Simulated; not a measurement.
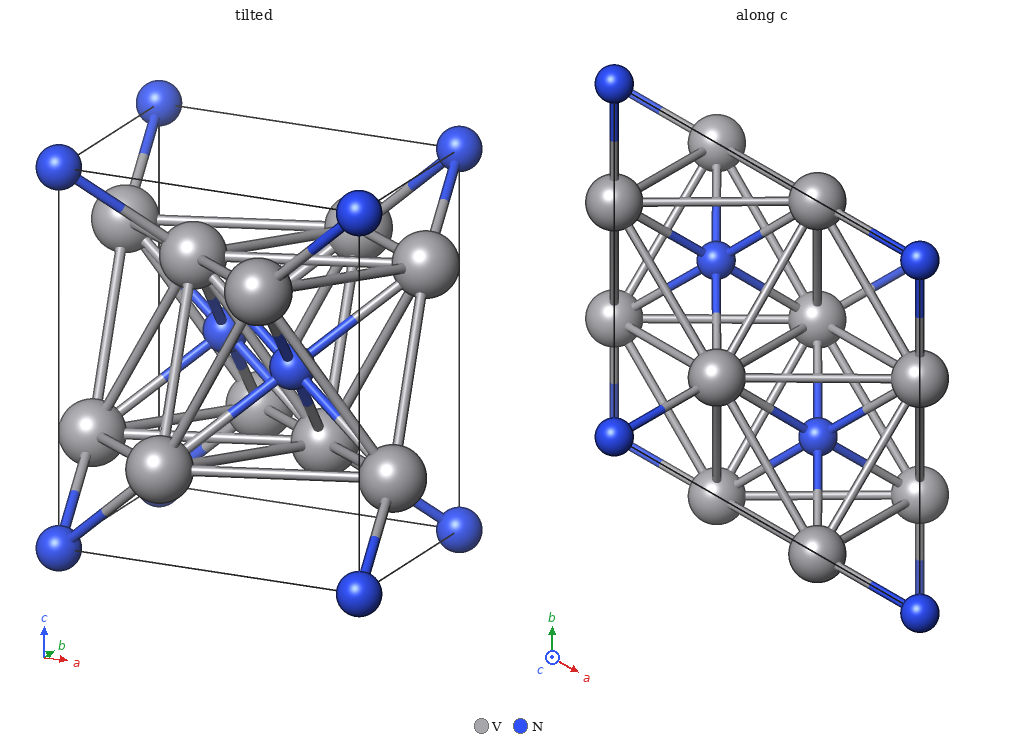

The figure gives a ball-and-stick picture of the atoms, viewed slightly off an axis and along the c axis. The lines enclose the conventional unit cell; boundary atoms appear with their images. Cell: a = 4.90 Å, b = 4.90 Å, c = 4.54 Å, α = 90.00°, β = 90.00°, γ = 120.00°.

Source of the structure: a structure listed in the Materials Project. Earlier steps of the study may have refined or changed the cell and positions. It was run through an electronic-structure code as a DFT input.

**Characterise what is shown.**

Chemical formula V$_{2}$N. The structure has P-31m (No. 162) symmetry and a primitive hexagonal lattice. In the cell are 6 V, 3 N, which makes 3 formula units. Counting contacts within bonding distance, the coordination numbers are V 15 and N 6.

The calculation used DFT PBE, scalar-relativistic, plane waves, PAW, with a kinetic-energy cutoff of 420 eV, a 12×12×8 grid in reciprocal space, Gaussian smearing of 0.1 eV, no spin polarisation.

**Classify it as metallic or gapped, with the value.**

No gap: in this calculation bands cross the Fermi level.

**What does a Bader analysis give?**

V +0.86 e; N -1.77 to -1.70 e.

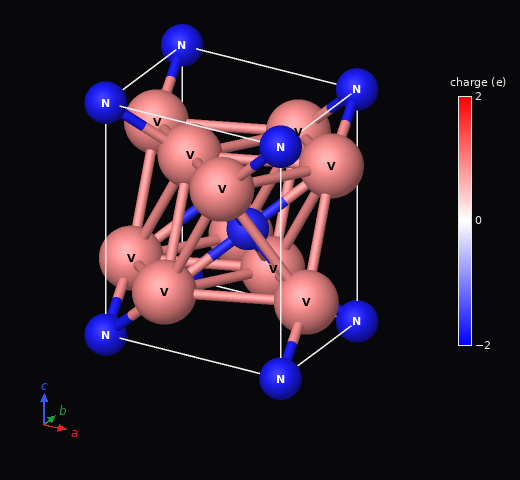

The atoms coloured by those charges. The run's cell of 9 atoms is drawn.

**Is this the optimised geometry for these settings?**

Yes. All forces vanish to within 0.01 eV/Å. The pressure is 0.0 GPa, close to zero.

Cost: the PBE single point behind this (9 atoms in its input) took 3.8 min of wall time on one thread of Intel Xeon at 2.7 GHz, with a peak memory of 1.1 GiB. The command was `dft run input.yaml --threads 1 --pin off --max-ram 2560MiB --backend cpu --events-out ev --progress --plain --runs-dir out`. The host was shared, so the time is rough. The program was a development build.
